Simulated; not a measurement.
## Electronic structure of YCd15Te16 (cell charge +1, with a compensating background) (cell with a defect) in real space

Input file:

```
crystal:
  lattice:
    - [6.620040484, 6.620040484, -6.620040484]
    - [-6.620040484, -6.620040484, -6.620040484]
    - [-6.620040484, 6.620040484, 6.620040484]
  atoms:
    - { symbol: "Y", position: [0.25, 0.75, 0.0] }
    - { symbol: Cd, position: [0.5050703329, 0.499226977, 0.0] }
    - { symbol: Cd, position: [0.75, 0.25, 0.0] }
    - { symbol: Cd, position: [0.75, 0.75, 0.5] }
    - { symbol: Cd, position: [-0.000773023, 0.75, 0.2550703329] }
    - { symbol: Cd, position: [0.25, 0.499226977, 0.2550703329] }
    - { symbol: Cd, position: [0.500773023, 0.2558433559, 0.250773023] }
    - { symbol: Cd, position: [0.7558433559, 0.000773023, 0.250773023] }
    - { symbol: Cd, position: [-0.000773023, 0.0050703329, 0.0] }
    - { symbol: Cd, position: [0.5050703329, 0.75, 0.749226977] }
    - { symbol: Cd, position: [0.7441566441, 0.4949296671, 0.7449296671] }
    - { symbol: Cd, position: [-0.0050703329, 0.4949296671, 0.4941566441] }
    - { symbol: Cd, position: [0.25, 0.25, 0.5] }
    - { symbol: Cd, position: [0.500773023, 0.000773023, 0.5058433559] }
    - { symbol: Cd, position: [-0.0050703329, 0.2441566441, 0.7449296671] }
    - { symbol: Cd, position: [0.25, 0.0050703329, 0.749226977] }
    - { symbol: Te, position: [0.25, 0.4926806632, 0.0] }
    - { symbol: Te, position: [0.5005544463, 0.2493850154, 0.0] }
    - { symbol: Te, position: [0.7493850154, 0.0005544463, 0.0] }
    - { symbol: Te, position: [0.7506149846, 0.5011694308, 0.5006149846] }
    - { symbol: Te, position: [-0.0005544463, 0.4994455537, 0.2488305692] }
    - { symbol: Te, position: [0.25, 0.2493850154, 0.2505544463] }
    - { symbol: Te, position: [0.5073193368, 0.0073193368, 0.2573193368] }
    - { symbol: Te, position: [0.7493850154, 0.75, 0.2505544463] }
    - { symbol: Te, position: [-0.0073193368, 0.75, 0.0] }
    - { symbol: Te, position: [0.4988305692, 0.4994455537, 0.7494455537] }
    - { symbol: Te, position: [0.7506149846, 0.2506149846, 0.7511694308] }
    - { symbol: Te, position: [0.0011694308, 0.2506149846, 0.5006149846] }
    - { symbol: Te, position: [0.25, 0.0005544463, 0.4993850154] }
    - { symbol: Te, position: [0.5005544463, 0.75, 0.4993850154] }
    - { symbol: Te, position: [-0.0005544463, -0.0011694308, 0.7494455537] }
    - { symbol: Te, position: [0.25, 0.75, 0.7426806632] }
  host:
    lattice:
      - [0.0, 3.310020242, 3.310020242]
      - [3.310020242, 0.0, 3.310020242]
      - [3.310020242, 3.310020242, 0.0]
    atoms:
      - { symbol: Cd, position: [0.0, 0.0, 0.0] }
      - { symbol: Te, position: [0.25, 0.25, 0.25] }
total_charge: 1
basis:
  ecutwfc: 420
  xc_grid: 2
kpoints:
  mp_grid: { grid: [2, 2, 2], shift: [0.5, 0.5, 0.5] }
hamiltonian:
  xc: pbe
scf:
  occupations: { method: gaussian, width: 0.02 }
output:
  forces: true
  stress: false
  eigenvalues: true
  charged_corrections:
    defect_position: [0.25, 0.75, 0.0]
    epsilon: [[12.6122, 0.0, 0.0], [0.0, 12.6122, 0.0], [0.0, 0.0, 12.6122]]
  write_density: true
  write_potential: true
  elf: true
  volumetric_format: npy
relax:
  adjacent_minimum: "off"
  f_tol: 0.03
  max_steps: 40
```

Run with:

```sh
dft run input.yaml --threads 8 --pin off --max-ram 16384MiB --backend cpu --events-out ev --progress --plain --runs-dir out
```

The fields are those of the run's last geometry, not of the input's.

Level of theory: DFT PBE, scalar-relativistic, plane waves, PAW.

The density is the valence pseudo-density of a PAW calculation; it isn't the true density close to the nuclei.

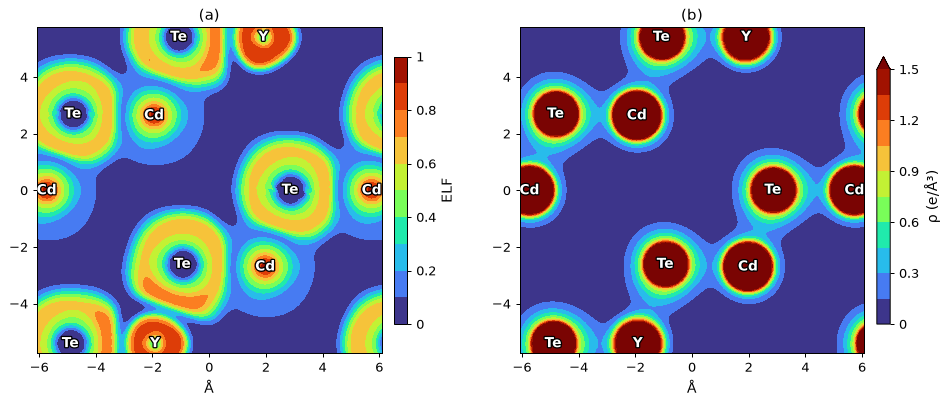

Figure 1. (a) electron localisation function; (b) valence pseudo-density on the (11̄0) plane of the calculation cell.

### What does the map show?

- The section cuts through Y, Cd and Te sites.
- Cd–Te (2.86 Å): the density is about 0.33 e/Å³ at the midpoint; the ELF is about 0.50 at the midpoint and 0.15 at its lowest between the atoms.
- Y–Te (2.97 Å): the density is about 0.32 e/Å³ at the midpoint; the ELF peaks at about 0.75 in the valence shell of Te, 1.3 Å from its nucleus, and is about 0.60 at the midpoint.
- Cd–Te (2.90 Å): ρ is about 0.3 e/Å³ halfway; the ELF peaks at about 0.65 in the valence shell of Te, 1.2 Å from its nucleus, and drops to about 0.15 between the two atoms.
- Between the atoms the lowest density in this plane is 0.005 e/Å³.
- The features right at Y and Cd lie inside the PAW spheres, where the map follows smoothed inner orbitals and isn't to be read closely.

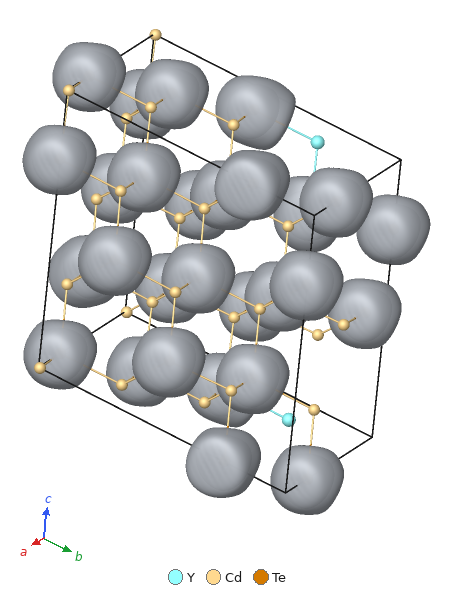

Figure 2. Isosurface of the ELF at 0.6 (grey), seen slightly off an axis. Core shells and regions of very low density are left out. Sticks mark near contacts.

### Where are the electrons localised?

The ELF exceeds this value in 16 regions wrapped around Te (the valence shell of each), counted in one cell of 32 atoms. Regions shared between cells count once.


Cd–Te (2.85 Å): the ELF peaks at about 0.70 in the valence shell of Te, 1.2 Å from its nucleus, and drops to about 0.20 between the two atoms.

### Metal or insulator at this level of theory?

It is gapped, with a Kohn–Sham gap of 2.1 eV at the computed k-points, an upper bound to the gap of this method.

The PBE relaxation behind this (32 atoms in its input) took 80 s of wall time on 8 threads of Arm Neoverse V1, with a peak memory of 3.8 GiB. The machine was shared with other jobs. The program was a development build.
